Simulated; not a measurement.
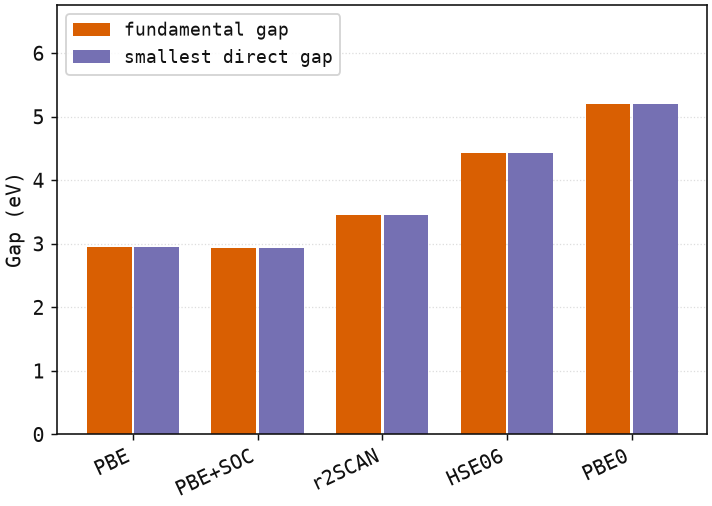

Gaps of ZrO2, space group Pnma (No. 62), 12 atoms in the cell, at several levels of theory on one cell (plane waves and PAW; edges over the mesh and the special points).

How does the gap depend on the level, and does its kind change?

In rising order: PBE+SOC 2.94 eV, PBE 2.96 eV, r2SCAN 3.45 eV, HSE06 4.44 eV and PBE0 5.19 eV. It is direct at every level.

Run times: 5 timed runs behind this needed 3.5 to 38 s of wall time each (median 6.6 s), on one NVIDIA H100 GPU, with 2 threads of AMD EPYC 7R13 (Zen 3). Shared hosts; development build.
